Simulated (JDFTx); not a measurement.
**Single-point calculation of NaF (part 2 of 2)**

The same run, continued: NaF (2 atoms in the cell); Kohn-Sham DFT of a periodic cell, HSE06, PseudoDojo-SR-PBE-0.5-standard, no spin polarisation (JDFTx 1.7.0 (patched build)); cutoff 1197.3 eV, 3×3×3 k-mesh, fermi-dirac of 0.05 eV. The structure derives from an entry of the Crystallography Open Database.

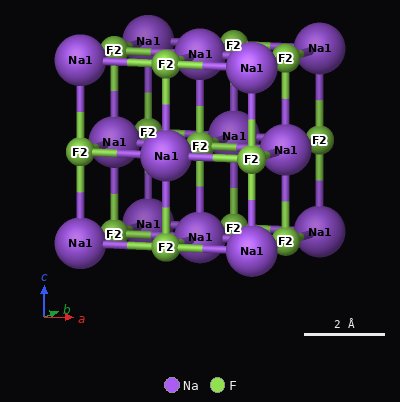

The structure (ball-and-stick view of the cell 4 times as large as that of the calculation, set on its symmetry axes, seen slightly off an axis; atoms are numbered from 1 in the order of the input). An atom can appear more than once, as a periodic image.

**Output, continued**
```
	FillingsUpdate:  mu: +0.032014115  nElectrons: 16.000000
SCF: Cycle: 29   F: -69.814942511721284   dF: -1.616e-07   |Residual|: 3.215e-06   |deigs|: 2.650e-07
	FillingsUpdate:  mu: +0.032015106  nElectrons: 16.000000
SCF: Cycle: 30   F: -69.814942828652391   dF: -3.169e-07   |Residual|: 2.263e-06   |deigs|: 5.166e-07
	FillingsUpdate:  mu: +0.032014915  nElectrons: 16.000000
SCF: Cycle: 31   F: -69.814942771547720   dF: +5.710e-08   |Residual|: 1.249e-06   |deigs|: 9.384e-08
	FillingsUpdate:  mu: +0.032014693  nElectrons: 16.000000
SCF: Cycle: 32   F: -69.814942920590141   dF: -1.490e-07   |Residual|: 2.254e-06   |deigs|: 1.095e-07
	FillingsUpdate:  mu: +0.032014685  nElectrons: 16.000000
SCF: Cycle: 33   F: -69.814942918644761   dF: +1.945e-09   |Residual|: 2.241e-06   |deigs|: 6.229e-09
	FillingsUpdate:  mu: +0.032014703  nElectrons: 16.000000
SCF: Cycle: 34   F: -69.814942997284987   dF: -7.864e-08   |Residual|: 2.563e-06   |deigs|: 1.182e-08
	FillingsUpdate:  mu: +0.032014716  nElectrons: 16.000000
SCF: Cycle: 35   F: -69.814942999663941   dF: -2.379e-09   |Residual|: 2.597e-06   |deigs|: 8.214e-09
SCF: Converged (|Delta E|<1.000000e-07 for 2 iters).

	FillingsUpdate:  mu: +0.032014716  nElectrons: 16.000000
VxxLoop: Iter:  1   F: -69.814942999663941   dF: -7.062e-04
Constructing ACE exchange operator ... done.

	FillingsUpdate:  mu: +0.032024171  nElectrons: 16.000000
SCF: Cycle:  0   F: -69.814909418365943   dF: +3.358e-05   |Residual|: 5.161e-04   |deigs|: 7.160e-05
	FillingsUpdate:  mu: +0.032025650  nElectrons: 16.000000
SCF: Cycle:  1   F: -69.814909296154298   dF: +1.222e-07   |Residual|: 5.375e-04   |deigs|: 2.917e-06
	FillingsUpdate:  mu: +0.032025644  nElectrons: 16.000000
SCF: Cycle:  2   F: -69.814911687204571   dF: -2.391e-06   |Residual|: 5.644e-04   |deigs|: 1.353e-06
	FillingsUpdate:  mu: +0.032025556  nElectrons: 16.000000
SCF: Cycle:  3   F: -69.814912062107979   dF: -3.749e-07   |Residual|: 5.661e-04   |deigs|: 9.403e-07
	FillingsUpdate:  mu: +0.032025549  nElectrons: 16.000000
SCF: Cycle:  4   F: -69.814912183992007   dF: -1.219e-07   |Residual|: 5.703e-04   |deigs|: 6.293e-07
	FillingsUpdate:  mu: +0.032025859  nElectrons: 16.000000
SCF: Cycle:  5   F: -69.814912616454677   dF: -4.325e-07   |Residual|: 5.755e-04   |deigs|: 5.086e-07
	FillingsUpdate:  mu: +0.032025934  nElectrons: 16.000000
SCF: Cycle:  6   F: -69.814912691510287   dF: -7.506e-08   |Residual|: 5.763e-04   |deigs|: 3.623e-07
	FillingsUpdate:  mu: +0.032026066  nElectrons: 16.000000
SCF: Cycle:  7   F: -69.814912778247987   dF: -8.674e-08   |Residual|: 5.777e-04   |deigs|: 2.912e-07
SCF: Converged (|Delta E|<1.000000e-07 for 2 iters).

	FillingsUpdate:  mu: +0.032026066  nElectrons: 16.000000
VxxLoop: Iter:  2   F: -69.814912778247987   dF: +3.022e-05
Constructing ACE exchange operator ... done.

	FillingsUpdate:  mu: +0.031689437  nElectrons: 16.000000
SCF: Cycle:  0   F: -69.814741441471369   dF: +1.713e-04   |Residual|: 5.866e-04   |deigs|: 9.103e-06
	FillingsUpdate:  mu: +0.032042358  nElectrons: 16.000000
SCF: Cycle:  1   F: -69.814868297664702   dF: -1.269e-04   |Residual|: 6.439e-04   |deigs|: 1.676e-04
	FillingsUpdate:  mu: +0.031903514  nElectrons: 16.000000
[... 19 further cycles ...]
SCF: Cycle: 21   F: -69.814810876424303   dF: -4.038e-09   |Residual|: 7.501e-07   |deigs|: 3.578e-09
	FillingsUpdate:  mu: +0.031899259  nElectrons: 16.000000
SCF: Cycle: 22   F: -69.814810877947608   dF: -1.523e-09   |Residual|: 7.646e-07   |deigs|: 2.507e-09
SCF: Converged (|Delta E|<1.000000e-07 for 2 iters).

	FillingsUpdate:  mu: +0.031899259  nElectrons: 16.000000
VxxLoop: Iter:  3   F: -69.814810877947608   dF: +1.019e-04
Constructing ACE exchange operator ... done.

	FillingsUpdate:  mu: +0.031884690  nElectrons: 16.000000
SCF: Cycle:  0   F: -69.814848063653045   dF: -3.719e-05   |Residual|: 2.957e-05   |deigs|: 6.023e-06
	FillingsUpdate:  mu: +0.031885079  nElectrons: 16.000000
SCF: Cycle:  1   F: -69.814848149278248   dF: -8.563e-08   |Residual|: 2.878e-05   |deigs|: 2.022e-07
	FillingsUpdate:  mu: +0.031885000  nElectrons: 16.000000
[... 4 further cycles ...]
SCF: Cycle:  6   F: -69.814845522905500   dF: -1.597e-09   |Residual|: 4.920e-05   |deigs|: 5.801e-09
	FillingsUpdate:  mu: +0.031884645  nElectrons: 16.000000
SCF: Cycle:  7   F: -69.814845465513940   dF: +5.739e-08   |Residual|: 4.979e-05   |deigs|: 5.374e-09
SCF: Converged (|deigs|<1.000000e-08 for 2 iters).

	FillingsUpdate:  mu: +0.031884645  nElectrons: 16.000000
VxxLoop: Iter:  4   F: -69.814845465513940   dF: -3.459e-05
Constructing ACE exchange operator ... done.

	FillingsUpdate:  mu: +0.031926746  nElectrons: 16.000000
SCF: Cycle:  0   F: -69.814863767064963   dF: -1.830e-05   |Residual|: 3.778e-05   |deigs|: 1.288e-06
	FillingsUpdate:  mu: +0.031873456  nElectrons: 16.000000
SCF: Cycle:  1   F: -69.814851864707194   dF: +1.190e-05   |Residual|: 7.191e-05   |deigs|: 2.569e-05
	FillingsUpdate:  mu: +0.031895547  nElectrons: 16.000000
[... 9 further cycles ...]
SCF: Cycle: 11   F: -69.814859976360140   dF: -1.707e-08   |Residual|: 3.629e-07   |deigs|: 2.997e-08
	FillingsUpdate:  mu: +0.031903212  nElectrons: 16.000000
SCF: Cycle: 12   F: -69.814860039656892   dF: -6.330e-08   |Residual|: 5.789e-07   |deigs|: 1.074e-07
SCF: Converged (|Delta E|<1.000000e-07 for 2 iters).

	FillingsUpdate:  mu: +0.031903212  nElectrons: 16.000000
VxxLoop: Iter:  5   F: -69.814860039656892   dF: -1.457e-05
Constructing ACE exchange operator ... done.

	FillingsUpdate:  mu: +0.031904485  nElectrons: 16.000000
SCF: Cycle:  0   F: -69.814855730968119   dF: +4.309e-06   |Residual|: 2.778e-06   |deigs|: 6.737e-07
	FillingsUpdate:  mu: +0.031902978  nElectrons: 16.000000
SCF: Cycle:  1   F: -69.814855399986001   dF: +3.310e-07   |Residual|: 2.397e-07   |deigs|: 7.273e-07
	FillingsUpdate:  mu: +0.031902816  nElectrons: 16.000000
SCF: Cycle:  2   F: -69.814855364234589   dF: +3.575e-08   |Residual|: 5.090e-07   |deigs|: 7.844e-08
	FillingsUpdate:  mu: +0.031902918  nElectrons: 16.000000
SCF: Cycle:  3   F: -69.814855398480361   dF: -3.425e-08   |Residual|: 2.758e-07   |deigs|: 4.925e-08
	FillingsUpdate:  mu: +0.031902952  nElectrons: 16.000000
SCF: Cycle:  4   F: -69.814855410495227   dF: -1.201e-08   |Residual|: 1.381e-07   |deigs|: 1.770e-08
SCF: Converged (|Delta E|<1.000000e-07 for 2 iters).

	FillingsUpdate:  mu: +0.031902952  nElectrons: 16.000000
VxxLoop: Iter:  6   F: -69.814855410495227   dF: +4.629e-06
Constructing ACE exchange operator ... done.

	FillingsUpdate:  mu: +0.031903112  nElectrons: 16.000000
SCF: Cycle:  0   F: -69.814855145673761   dF: +2.648e-07   |Residual|: 2.778e-07   |deigs|: 4.569e-08
	FillingsUpdate:  mu: +0.031902929  nElectrons: 16.000000
SCF: Cycle:  1   F: -69.814855106452995   dF: +3.922e-08   |Residual|: 6.536e-08   |deigs|: 8.868e-08
	FillingsUpdate:  mu: +0.031902980  nElectrons: 16.000000
SCF: Cycle:  2   F: -69.814855117530712   dF: -1.108e-08   |Residual|: 3.545e-08   |deigs|: 2.459e-08
SCF: Converged (|Residual|<1.000000e-07 for 2 iters).

	FillingsUpdate:  mu: +0.031902980  nElectrons: 16.000000
VxxLoop: Iter:  7   F: -69.814855117530712   dF: +2.930e-07
Constructing ACE exchange operator ... done.

	FillingsUpdate:  mu: +0.031902956  nElectrons: 16.000000
SCF: Cycle:  0   F: -69.814855075295682   dF: +4.224e-08   |Residual|: 8.930e-09   |deigs|: 5.357e-09
	FillingsUpdate:  mu: +0.031902961  nElectrons: 16.000000
SCF: Cycle:  1   F: -69.814855076282939   dF: -9.873e-10   |Residual|: 6.653e-10   |deigs|: 2.476e-09
SCF: Converged (|Residual|<1.000000e-07 for 2 iters).

	FillingsUpdate:  mu: +0.031902961  nElectrons: 16.000000
VxxLoop: Iter:  8   F: -69.814855076282939   dF: +4.125e-08
Setting wave functions to eigenvectors of Hamiltonian
Converging empty states (this may take a while): |deigs|: 2.958e-10
Computing exact exchange ... done.

# Stress tensor in Cartesian coordinates [Eh/a0^3]:
[  -1.8368e-06            0            0  ]
[            0  -1.8368e-06            0  ]
[            0            0  -1.8368e-06  ]

# Ionic positions in lattice coordinates:
ion Na   0.000000000000000   0.000000000000000   0.000000000000000 1
ion F   0.500000000000000   0.500000000000000   0.500000000000000 1

# Forces in Cartesian coordinates:
force Na  -0.000000000000000  -0.000000000000000   0.000000000000000 1
force F  -0.000000000000000  -0.000000000000000   0.000000000000000 1

# Energy components:
   Eewald =      -41.8174543220512902
       EH =       22.8073653260513716
     Eloc =      -65.6395879873603292
      Enl =      -17.4328969011465418
      Exc =       -9.8090742104120459
 Exc_core =        0.4868386105082985
      EXX =       -2.5209224942308017
       KE =       44.1108769023583989
-------------------------------------
     Etot =      -69.8148550762829387
       TS =        0.0000000000000001
-------------------------------------
        F =      -69.8148550762829387

IonicMinimize: Iter:   0  F: -69.814855076282939  |grad|_K:  4.632e-42
IonicMinimize: Converged (|grad|_K<1.000000e-04).

#--- Lowdin population analysis ---
# oxidation-state Na +0.805
# oxidation-state F -0.762

Dumping 'run.eigStats' ...
	eMin: -1.887531 at state 0 ( [ +0.000000 +0.000000 +0.000000 ] spin 0 )
	HOMO: -0.028100 at state 0 ( [ +0.000000 +0.000000 +0.000000 ] spin 0 )
	mu  : +0.031903
	LUMO: +0.282981 at state 0 ( [ +0.000000 +0.000000 +0.000000 ] spin 0 )
	eMax: +0.999859 at state 2 ( [ +0.000000 +0.333333 +0.333333 ] spin 0 )
	HOMO-LUMO gap: +0.311081
	Optical gap  : +0.311081 at state 0 ( [ +0.000000 +0.000000 +0.000000 ] spin 0 )
Done!
```

This output came from the following input.

**Input file**
```
lattice \
    0.0000000000     4.3841646091     4.3841646091 \
    4.3841646091     0.0000000000     4.3841646091 \
    4.3841646091     4.3841646091     0.0000000000
coords-type Lattice
ion Na     0.0000000000     0.0000000000     0.0000000000 1
ion F      0.5000000000     0.5000000000     0.5000000000 1

ion-species pseudo/Na.upf
ion-species pseudo/F.upf
elec-cutoff 44 352
elec-ex-corr hyb-HSE06
kpoint-folding 3 3 3
elec-smearing Fermi 0.0018374661
elec-n-bands 14
electronic-SCF nIterations 100 energyDiffThreshold 1e-07
electronic-minimize nIterations 30 energyDiffThreshold 1e-7
converge-empty-states yes
forces-output-coords Cartesian

dump-name run.$VAR
dump End Ecomponents EigStats BandEigs Kpoints Forces Stress
```

Launch command:
```bash
jdftx -c 1 -i NaF.in -o NaF.out
```

**Summary**

- outcome: converged
- space group (tolerance 0.01 Å): Fm-3m (225)
- electrons treated: 16
- free energy: −1899.7590 eV
- gap on the k-point mesh: 8.46 eV
- pressure: 0.05 GPa
- largest force (length of the vector): under 0.001 eV/Å
- hardware: 1 thread of AMD EPYC (Zen 3), 192 GiB of memory available, shared host

Points of doubt noted for this run: coarse mesh. The mesh needn't hold the band edges, so the true gap of this method can differ. The k-point mesh may be coarse for a cell of this size, so the results may not be converged.
